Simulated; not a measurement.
## SiC: single-point calculation (part 2 of 2)

Continued. System: SiC (slab, 26 atoms in the cell). Method: DFT r2SCAN, scalar-relativistic, plane waves, PAW, no spin polarisation; cutoff 500 eV, 9×4×1 k-mesh, Gaussian smearing of 0.05 eV. The structure derives from an entry of the Crystallography Open Database. It belongs to a series of runs on one base structure; here: (2 1 1) slab cut from the bulk.

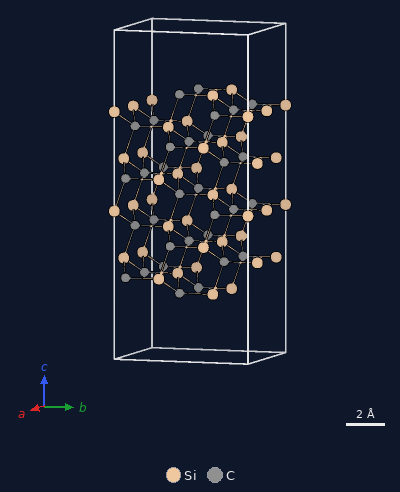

The input geometry (ball-and-stick view of the 2 × 1 repeat of the cell, with the vacuum cut short, seen slightly off an axis).

Output, continued:
```
--- Per-component energies (eV) ---
  E_band       = -546.165183
  E_kinetic    = 1728.648424
  E_local      = -55287.425561  (includes V_loc(G=0)·N_el)
  E_nonlocal   = 656.189064
  E_hartree    = 26958.299786
  E_xc         = -1299.439874
  E_vxc        = -1518.536714  (∫ρ·V_xc dr)
  E_paw        = -8060.436918  (= ΣΔE_a)
  E_vpaw       = -114.701139  (= ΣTr[D̂ρ^β])
  E_aug_tail   = 0.000104  (compensation charges beyond the density's cutoff)
  E_vtau       = 73.069892  (kinetic-family band-sum trace: ∫τ·v_τ [+ j·A + Jᵃ·Aᵃ] dr)
  E_efield     = 0.002557  (sawtooth field / dipole correction)
  E_vefield    = 0.005115  (∫n·V_field dr)
  E_ewald      = 23732.545513
  E_core_change = -1.315687  (= ΣΔE_core)
  E_smearing   = -0.014539  (= −TS)
  E_closure    = 0.000000  (closes the sum)
  Σ components = -11572.947130   (vs F -11572.947130, Δ=0.00e0)
--- Forces (eV/Å), atoms counted from 1 ---
  atom   1  Si     0.00000000    -1.78441671     0.03412695
  atom   2  C      0.00000000     1.91161675     2.12007625
  atom   3  Si     0.00000000    -0.58342727    -3.01053073
  atom   4  C      0.00000000     0.27648800     2.17319282
  atom   5  Si     0.00000000     0.21202214    -2.49252368
  atom   6  C      0.00000000     0.07644793     0.64758960
  atom   7  Si     0.00000000    -0.41133541    -0.57112037
  atom   8  C      0.00000000     0.16183711     0.69794436
  atom   9  Si     0.00000000     0.01877566    -0.43559410
  atom  10  C      0.00000000    -0.02244165     0.78787431
  atom  11  Si     0.00000000    -0.00396345    -0.45781513
  atom  12  C      0.00000000     0.10376172     0.34586406
  atom  13  Si     0.00000000    -0.16990525    -0.35471922
  atom  14  C      0.00000000     0.00493248     0.24822247
  atom  15  Si     0.00000000     0.09867559    -0.21413772
  atom  16  C      0.00000000     0.00846762     0.38569366
  atom  17  Si     0.00000000    -0.08647180    -0.35656603
  atom  18  C      0.00000000     0.15976548     0.43712253
  atom  19  Si     0.00000000    -0.65934388    -0.48196987
  atom  20  C      0.00000000     0.01168205    -0.02436988
  atom  21  Si     0.00000000     0.35368405     1.35612142
  atom  22  C      0.00000000     0.19429493     0.49202961
  atom  23  Si     0.00000000     0.24169993    -0.67455223
  atom  24  C      0.00000000     1.04527760     1.48599836
  atom  25  Si     0.00000000    -3.02847852    -1.20891111
  atom  26  C      0.00000000     1.87042849    -0.92909121
  max |Σ_I F_I| component: 7.36e-5 eV/Å
--- Stress (GPa, compression-positive) ---
       -1.223995       0.000000       0.000000
        0.000000      -2.383874       0.062779
        0.000000       0.062778      -1.169053
  P = ⅓ Tr σ = -1.5923 GPa (-15.923 kbar)
--- Band table (eV; the first three rows and the last of 15) ---
  k-point 0: bands = ["-15.5676", "-14.7976", "-13.8440", "-13.4879", "-13.3757", "-12.9231", "-12.6144", "-12.5304", "-12.0703", "-11.5574", "-11.1478", "-10.3313", "-10.0367", "-7.3554", "-7.1120", "-6.9829", "-6.0317", "-5.8859", "-5.8470", "-5.7812", "-5.4155", "-5.2142", "-5.0940", "-3.8708", "-3.4762", "-3.2800", "-3.0648", "-2.7878", "-2.6024", "-2.3531", "-2.1944", "-2.1832", "-1.5573", "-1.5292", "-1.3735", "-1.2954", "-1.1999", "-1.0286", "-0.9761", "-0.8509", "-0.7347", "-0.6135", "-0.4316", "-0.2117", "0.0709", "0.1509", "0.3962", "0.5794", "1.0271", "1.0550", "1.3474", "1.5345", "1.6548", "1.9643", "2.9202", "3.1984", "4.1724", "5.3951", "5.7854", "5.9250", "6.0537", "6.3824", "6.6179", "6.6254", "6.8890", "7.0445", "7.1612", "7.2687", "7.4828", "7.6100", "7.7743", "7.8522", "8.1004", "8.1102", "8.2098", "8.3771", "8.5305", "8.6685"]
  k-point 1: bands = ["-15.4321", "-14.6807", "-14.3219", "-13.7479", "-13.4977", "-12.7732", "-12.5159", "-12.3379", "-11.8007", "-11.4944", "-11.0259", "-10.2242", "-9.8887", "-7.6224", "-7.4618", "-6.9968", "-6.8438", "-6.5028", "-6.3277", "-5.6995", "-4.9158", "-4.4246", "-4.0852", "-3.8276", "-3.7331", "-3.5338", "-2.8872", "-2.6882", "-2.5951", "-2.2108", "-2.1154", "-1.8538", "-1.7357", "-1.5084", "-1.4813", "-1.3350", "-1.2417", "-1.1637", "-0.8867", "-0.7809", "-0.6110", "-0.5290", "-0.4670", "-0.2673", "-0.1070", "0.0538", "0.4235", "0.4338", "0.8582", "1.0981", "1.3208", "1.4926", "1.7397", "2.0106", "3.1996", "3.2143", "4.3170", "4.9057", "5.4390", "5.8741", "6.0951", "6.3902", "6.6924", "6.7582", "6.8527", "7.0537", "7.2052", "7.2623", "7.4649", "7.6290", "7.8523", "7.9348", "8.0615", "8.1195", "8.1505", "8.2459", "8.2995", "8.5458"]
  k-point 2: bands = ["-15.1105", "-14.9225", "-14.3789", "-14.1085", "-13.4511", "-13.0698", "-12.3802", "-11.9832", "-11.6455", "-11.3377", "-10.8979", "-10.0152", "-9.7865", "-8.1952", "-7.6905", "-7.4862", "-6.9252", "-6.6974", "-6.0658", "-5.8486", "-4.7315", "-4.4791", "-4.2695", "-3.8446", "-3.2299", "-2.9293", "-2.6214", "-2.4830", "-2.2657", "-2.2151", "-2.0050", "-1.9032", "-1.8381", "-1.7089", "-1.6483", "-1.4169", "-1.2676", "-1.0635", "-0.9956", "-0.8722", "-0.6282", "-0.6010", "-0.5117", "-0.2990", "-0.1061", "0.0175", "0.3613", "0.4502", "0.7258", "1.1409", "1.1637", "1.5431", "1.7852", "2.0949", "3.2305", "3.8572", "3.9830", "4.7236", "5.0243", "5.7451", "6.1231", "6.5501", "6.6045", "6.8707", "7.0260", "7.1595", "7.1801", "7.2194", "7.3452", "7.4229", "7.6440", "7.9994", "8.0913", "8.1307", "8.1596", "8.2304", "8.3395", "8.3653"]
  k-point 14: bands = ["-12.7639", "-12.5816", "-12.2502", "-12.0811", "-11.7701", "-11.6508", "-11.3242", "-11.0706", "-10.8776", "-10.5697", "-9.9659", "-9.5969", "-9.1899", "-7.9352", "-7.7969", "-7.1454", "-6.9854", "-6.9318", "-6.7596", "-6.5817", "-6.4506", "-6.1390", "-5.8813", "-5.6429", "-5.0650", "-4.8911", "-4.5897", "-4.4400", "-4.1846", "-3.9833", "-3.8372", "-3.6114", "-3.4615", "-3.3262", "-3.1313", "-3.0045", "-2.8477", "-2.5357", "-2.4605", "-2.2693", "-2.0509", "-1.8255", "-1.5582", "-1.4077", "-1.3168", "-1.2099", "-0.7700", "-0.6838", "0.2066", "0.6538", "0.9118", "1.4962", "1.6131", "1.7055", "1.8845", "2.4176", "4.3092", "4.4410", "4.5943", "4.8576", "5.5660", "5.6820", "5.8896", "6.1234", "6.4736", "6.6268", "6.8086", "7.1252", "7.3633", "7.4954", "7.6281", "8.0591", "8.0708", "8.2346", "8.3421", "8.6576", "8.6962", "8.8718"]
```

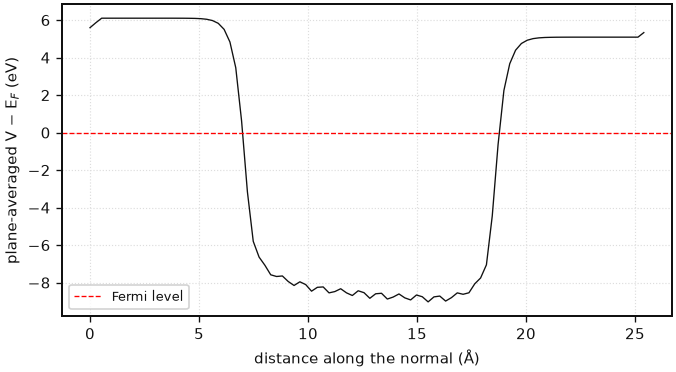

Plane average of the electrostatic potential energy of an electron across the cell, from the Fermi level. The vacuum level lies 5.10 eV above the Fermi level on the upper side and 6.11 eV on the lower.

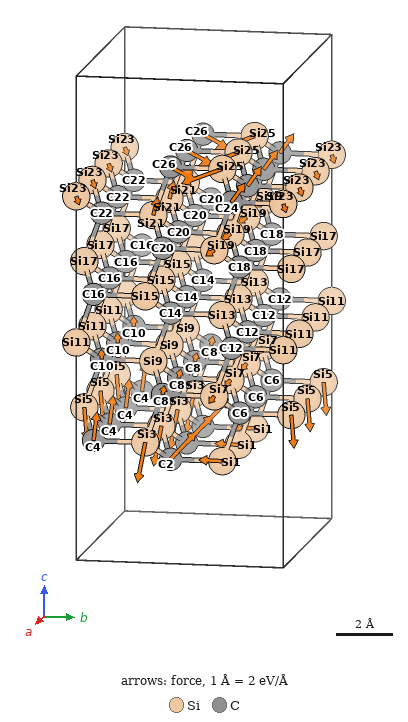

Forces on the atoms as orange arrows (ball-and-stick view of the 3 × 1 repeat of the cell, with the vacuum cut short, seen slightly off an axis; atoms are numbered from 1 in the order of the input); the smallest are left out. The largest act on Si25 (3.26 eV/Å); Si3 (3.07 eV/Å); C2 (2.85 eV/Å); Si5 (2.50 eV/Å), among others. The geometry is not a stationary point of this energy.

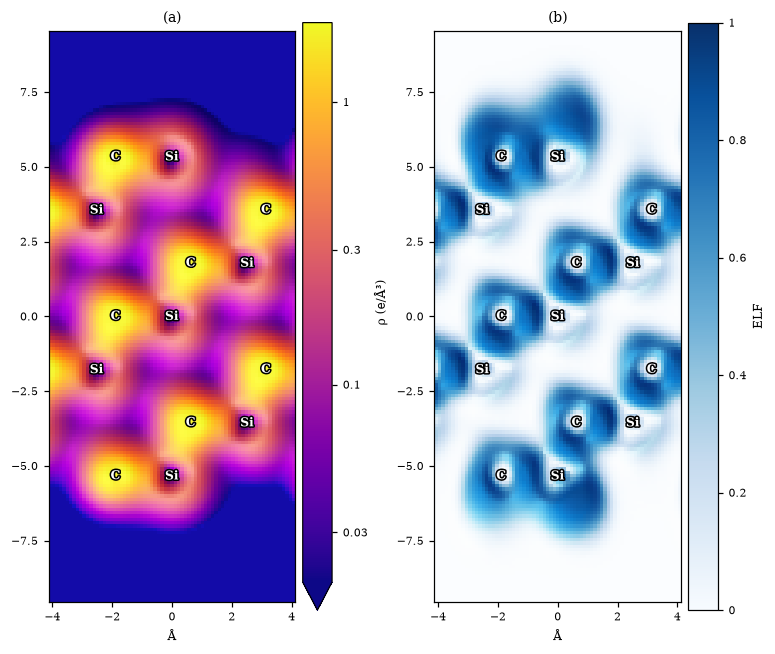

(a) valence charge density (pseudo); (b) ELF on the (100) plane of the calculation cell, a cut from vacuum to vacuum. The density dies away to nearly zero in the vacuum. The fields are those of the smooth PAW valence density.

Results in brief:

| quantity | value |
| --- | --- |
| outcome | converged |
| electrons treated | 104 |
| free energy | −11572.9471 eV |
| work function, top face | 5.10 eV |
| work function, bottom face | 6.11 eV |
| Fermi energy | 1.605 eV |
| gap on the k-point mesh | none (metallic) |
| work function (upper face) | 5.10 eV |
| largest force (length of the vector) | 3.261 eV/Å |
| hardware | 4 threads of Arm Neoverse V1, 24 GiB of memory available, shared host |
| wall time | 89 s (CPU time 5.8 min) |
| peak memory | 2.5 GiB |

The program warns: the exchange-correlation potential is rough where the density is thin.
